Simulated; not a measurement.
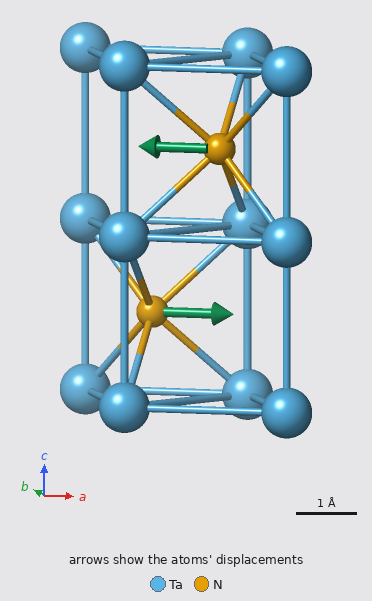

One vibrational mode of solid TaN relaxed at 8 GPa at the zone centre. The green arrows give the relative displacements of the atoms. The picture is a ball-and-stick view of the cell of the calculation, seen slightly off an axis.

Theory: DFT PBEsol, scalar-relativistic, plane waves, PAW. Settings: plane-wave cutoff 420 eV; k-point mesh 18 × 18 × 8; occupations fermi dirac; smearing width 0.15 eV; target pressure 8 GPa; no spin polarisation.

The frequencies depend somewhat on the k-mesh and the smearing.

### Describe the mode and give its frequency.

This is the E₂g mode (doubly degenerate; one member of the set is drawn) at 15.7 THz, optical level 4 of 6, counted from below, Raman-active by symmetry. The Ta atoms stay at rest; all motion is along a; atoms of one kind move against one another, with no net shift of their sublattice.

The PBEsol phonon run behind this needed 5 min (wall time) on one thread of Intel Xeon Platinum 8259CL (Skylake/Cascade Lake), with a peak memory of 2.1 GiB. The host was shared with other jobs. The program was a development build.
